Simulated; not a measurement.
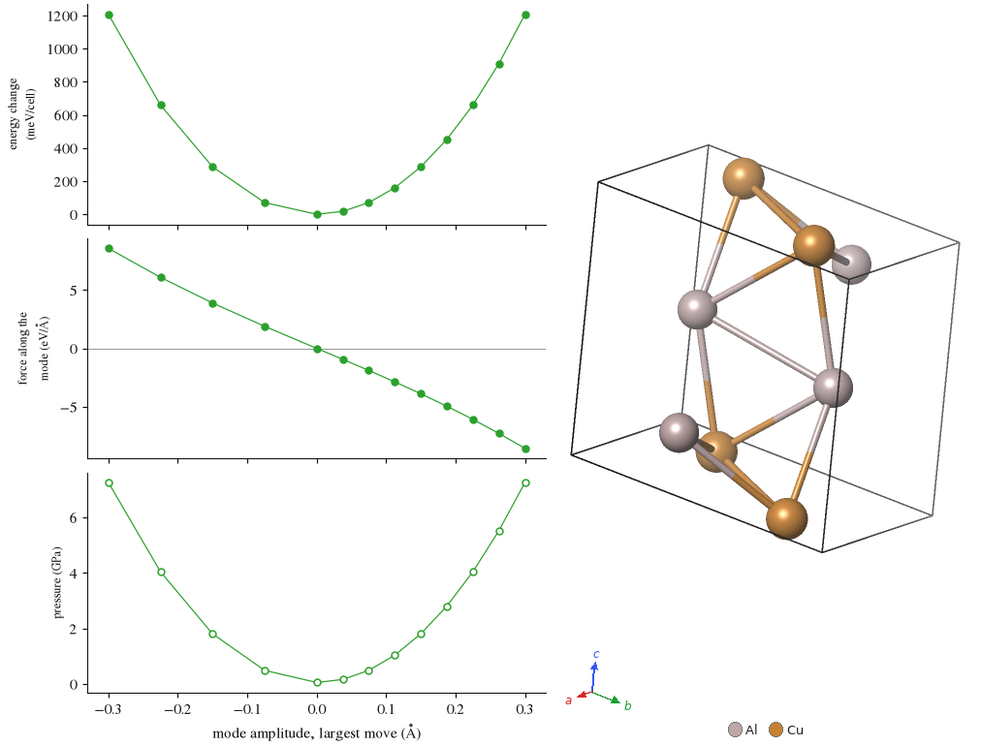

The figure shows the energy change, force along the mode and pressure against mode amplitude for Al₂Cu, space group I4/mcm (No. 140). The cell is drawn beside the plot.

The given structure:
```
CELL_PARAMETERS angstrom
-2.99655 2.99655 2.41392
2.99655 -2.99655 2.41392
2.99655 2.99655 -2.41392
ATOMIC_POSITIONS crystal
Al 0.15932 0.65932 0.81864
Al 0.65932 0.84068 0.50000
Al 0.84068 0.34068 0.18136
Al 0.34068 0.15932 0.50000
Cu 0.75000 0.75000 0.00000
Cu 0.25000 0.25000 0.00000
```

Displacement pattern for amplitude 1 (x, y, z for each atom, in the order of the cell):
| atom | x | y | z |
| --- | --- | --- | --- |
| Al1 | −0.71 | 0.71 | 0.00 |
| Al2 | 0.71 | 0.71 | 0.00 |
| Al3 | 0.71 | −0.71 | 0.00 |
| Al4 | −0.71 | −0.71 | 0.00 |
| Cu5 | 0.00 | 0.00 | 0.00 |
| Cu6 | 0.00 | 0.00 | 0.00 |

Method: a normal mode of the cell frozen into a crystal at growing amplitude, by plane-wave density functional theory with PAW datasets, free energies less that of the undisturbed cell, pressure positive in compression; scalar-relativistic. Level: PBEsol, no spin polarisation.

```tsv
setting	value
wave cutoff	420 eV
k mesh	12×12×12
occupations	Gaussian
smearing width	0.15 eV
k shift	(0, 0, 0) (mesh steps)
start	relaxed
```

The points at mode amplitude −0.225, −0.075, 0.15 and 0.3 follow from computed ones by symmetry.

Is the starting structure at a minimum along this coordinate?

Yes: the energy rises on both sides of the starting structure, which is therefore a minimum along this path.

How does the force along the mode vary with mode amplitude?

It falls from 8.6 eV/Å at mode amplitude −0.3000 Å to −8.6 eV/Å at 0.3000 Å, and changes sign near 0.000 Å.

What does the pressure do across the range?

It goes from 7.265 GPa at mode amplitude −0.3000 Å to 7.265 GPa at 0.3000 Å, not monotonically, with a low of 0.051 GPa at 0.0000 Å.

What does the calculation give for the harmonic force constant k (E = k x²/2 near the start)?

25 eV/Å².

What does the calculation give for the phonon wavenumber?

251 cm⁻¹.

Run times: 9 of the runs behind this (PBEsol single point; inputs of 6 atoms) took 15 to 28 s of wall time each (median 21 s), on 2 threads of Arm Neoverse V1. Launch command: `dft run input.yaml --threads 2 --pin off --max-ram 5120MiB --backend cpu --events-out ev --progress --plain --runs-dir out`. The hosts were shared with other jobs. The program was a development build.
